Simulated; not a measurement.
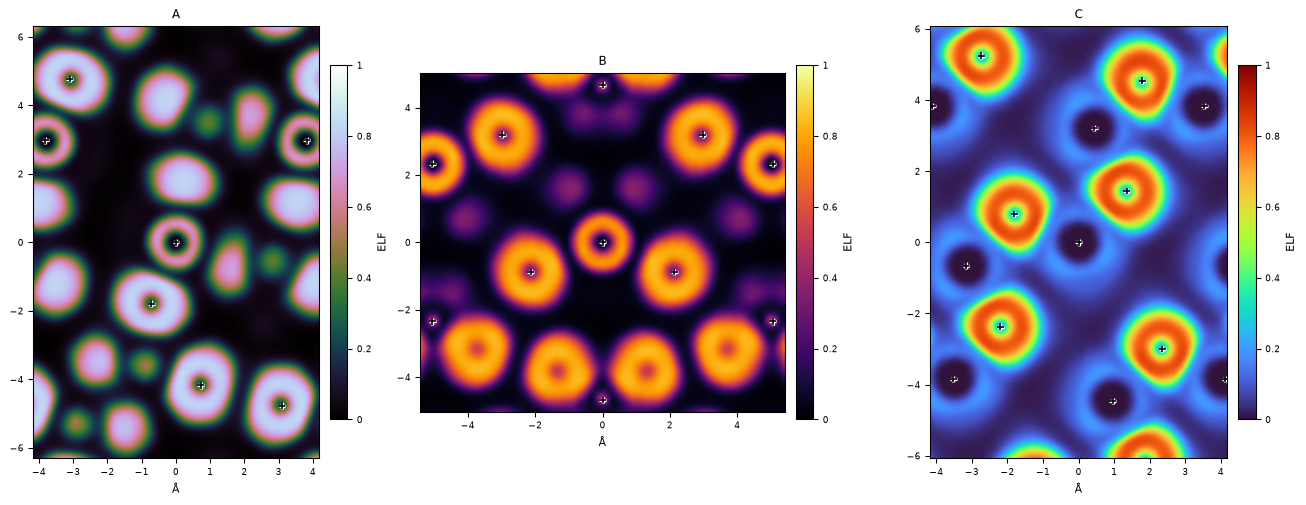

The ELF of 3 systems, each on a plane through atoms (crosses mark nuclei in the plane).

The calculation used DFT PBEsol, scalar-relativistic, plane waves, PAW.

System 1: Zr5ScSi6O24 (cell charge −1, with a compensating background) (cell with a defect), the (110) plane of the calculation cell. 

```yaml
crystal:
  lattice:
    - [0.00000, -6.61617, 0.00000]
    - [6.61617, 0.00000, 0.00000]
    - [-3.30809, 3.30809, 8.96541]
  atoms:
    - { symbol: Sc, position: [0.33333, 0.33333, 0.66667] }
    - { symbol: Zr, position: [0.00040, 0.00040, 0.00081] }
    - { symbol: Zr, position: [0.66626, 0.66626, 0.33253] }
    - { symbol: Zr, position: [0.58333, 0.08333, 0.16667] }
    - { symbol: Zr, position: [0.25145, 0.75145, 0.50290] }
    - { symbol: Zr, position: [0.91522, 0.41522, 0.83043] }
    - { symbol: Si, position: [0.16757, 0.16757, 0.33515] }
    - { symbol: Si, position: [0.83333, 0.83333, 0.66667] }
    - { symbol: Si, position: [0.49909, 0.49909, 0.99819] }
    - { symbol: Si, position: [0.08333, 0.58333, 0.16667] }
    - { symbol: Si, position: [0.75083, 0.25083, 0.50166] }
    - { symbol: Si, position: [0.41584, 0.91584, 0.83167] }
    - { symbol: O, position: [0.63057, 0.44179, 0.88357] }
    - { symbol: O, position: [0.29077, 0.10638, 0.21276] }
    - { symbol: O, position: [0.95599, 0.77280, 0.54560] }
    - { symbol: O, position: [0.02371, 0.70946, 0.04742] }
    - { symbol: O, position: [0.68957, 0.37358, 0.37914] }
    - { symbol: O, position: [0.35631, 0.04082, 0.71261] }
    - { symbol: O, position: [0.02371, 0.33797, 0.04742] }
    - { symbol: O, position: [0.68957, 0.00556, 0.37914] }
    - { symbol: O, position: [0.35631, 0.67180, 0.71261] }
    - { symbol: O, position: [0.92199, 0.10638, 0.21276] }
    - { symbol: O, position: [0.58961, 0.77280, 0.54560] }
    - { symbol: O, position: [0.25300, 0.44179, 0.88357] }
    - { symbol: O, position: [0.56029, 0.37590, 0.12058] }
    - { symbol: O, position: [0.22488, 0.03609, 0.44976] }
    - { symbol: O, position: [0.89387, 0.71068, 0.78774] }
    - { symbol: O, position: [0.95721, 0.64295, 0.28591] }
    - { symbol: O, position: [0.62585, 0.31036, 0.62072] }
    - { symbol: O, position: [0.29309, 0.97710, 0.95420] }
    - { symbol: O, position: [0.32870, 0.64295, 0.28591] }
    - { symbol: O, position: [0.99487, 0.31036, 0.62072] }
    - { symbol: O, position: [0.66111, 0.97710, 0.95420] }
    - { symbol: O, position: [0.22488, 0.41367, 0.44976] }
    - { symbol: O, position: [0.89387, 0.07706, 0.78774] }
    - { symbol: O, position: [0.56029, 0.74468, 0.12058] }
```

System 2: Zn17O18 (cell charge −1, with a compensating background) (cell with a defect), the (101̄) plane of the calculation cell. Spin-polarised.

```
CELL_PARAMETERS angstrom
0.00000 5.59542 5.21394
-4.84578 -2.79771 5.21394
4.84578 -2.79771 5.21394
ATOMIC_POSITIONS crystal
Zn 0.60719 0.61054 0.28228
Zn 0.27664 0.28222 0.94120
Zn 0.27660 0.94116 0.28227
Zn 0.60723 0.28226 0.61053
Zn 0.94829 0.61055 0.94118
Zn 0.94303 0.27697 0.27694
Zn 0.60275 0.93664 0.93672
Zn 0.94827 0.94119 0.61052
Zn 0.22334 0.55729 0.22772
Zn 0.55469 0.55569 0.88863
Zn 0.22337 0.22776 0.55726
Zn 0.22167 0.88877 0.88862
Zn 0.55411 0.21989 0.21984
Zn 0.89379 0.55729 0.55729
Zn 0.88592 0.21990 0.88800
Zn 0.55473 0.88873 0.55560
Zn 0.88596 0.88798 0.21986
O 0.42450 0.75849 0.75841
O 0.73794 0.73690 0.40410
O 0.40297 0.40412 0.07188
O 0.40296 0.07193 0.40407
O 0.73793 0.40411 0.73688
O 0.07021 0.73689 0.07184
O 0.06876 0.40272 0.40268
O 0.73349 0.06738 0.06739
O 0.07015 0.07194 0.73682
O 0.35406 0.68803 0.32887
O 0.68704 0.67869 0.02100
O 0.35409 0.32879 0.68804
O 0.34478 0.02096 0.02099
O 0.68150 0.34688 0.34690
O 0.99482 0.68806 0.68803
O 0.01298 0.34688 0.01541
O 0.68702 0.02101 0.67874
O 0.01295 0.01544 0.34687
```

System 3: TiO2, the (011) plane of the calculation cell. Space group I4₁/amd; a structure from a database of computed crystals, not necessarily the ambient phase; computed without spin polarisation.

```cif
data_structure
_symmetry_space_group_name_H-M 'P 1'
_symmetry_Int_Tables_number 1
_cell_length_a 7.6387
_cell_length_b 7.6387
_cell_length_c 7.6387
_cell_angle_alpha 102.540
_cell_angle_beta 113.044
_cell_angle_gamma 113.044
_cell_volume 339.41
loop_
_atom_site_label
_atom_site_type_symbol
_atom_site_fract_x
_atom_site_fract_y
_atom_site_fract_z
_atom_site_occupancy
Ti1 Ti 0.40000 0.80000 0.60000 1
Ti2 Ti 0.60000 0.20000 0.40000 1
Ti3 Ti 0.00000 0.00000 0.00000 1
Ti4 Ti 0.80000 0.60000 0.20000 1
Ti5 Ti 0.20000 0.40000 0.80000 1
Ti6 Ti 0.10000 0.45000 0.15000 1
Ti7 Ti 0.30000 0.85000 0.95000 1
Ti8 Ti 0.70000 0.65000 0.55000 1
Ti9 Ti 0.50000 0.25000 0.75000 1
Ti10 Ti 0.90000 0.05000 0.35000 1
O1 O 0.10000 0.65743 0.35743 1
O2 O 0.30000 0.05743 0.15743 1
O3 O 0.70000 0.85743 0.75743 1
O4 O 0.50000 0.45743 0.95743 1
O5 O 0.90000 0.25743 0.55743 1
O6 O 0.00000 0.20743 0.20743 1
O7 O 0.20000 0.60743 0.00743 1
O8 O 0.60000 0.40743 0.60743 1
O9 O 0.40000 0.00743 0.80743 1
O10 O 0.80000 0.80743 0.40743 1
O11 O 0.10000 0.24257 0.94257 1
O12 O 0.30000 0.64257 0.74257 1
O13 O 0.70000 0.44257 0.34257 1
O14 O 0.50000 0.04257 0.54257 1
O15 O 0.90000 0.84257 0.14257 1
O16 O 0.40000 0.59257 0.39257 1
O17 O 0.60000 0.99257 0.19257 1
O18 O 0.00000 0.79257 0.79257 1
O19 O 0.80000 0.39257 0.99257 1
O20 O 0.20000 0.19257 0.59257 1
```

Match each panel to its system.

Answer. Panel A is system 3, TiO2: the plane holds Ti and O. Ti–O (1.93 Å): the ELF peaks at about 0.85 in the valence shell of O, 0.6 Å from its nucleus, and is about 0.20 at the midpoint: no shared electron pair shows on this line. Panel B is system 1, Zr5ScSi6O24: the plane holds Sc, Zr, Si and O. Panel C is system 2, Zn17O18: the plane holds Zn and O. Zn–O (1.89 Å): the ELF peaks at about 0.85 in the valence shell of O, 0.6 Å from its nucleus, and is about 0.30 at the midpoint; no shared electron pair shows on this line.

Wall-clock times: PBEsol single point (30 atoms), 4.5 s; PBEsol relaxation (2 runs, 35 to 36 atoms), 9.6 to 92 s each. They ran on 8 threads of various AMD EPYC and Arm Neoverse processors. Launch command: `dft run input.yaml --threads 8 --pin off --max-ram 16384MiB --backend cpu --events-out ev --progress --plain --runs-dir out`. Each time covers all that its run computed. The hosts were shared, so the times are rough. The program was a development build.
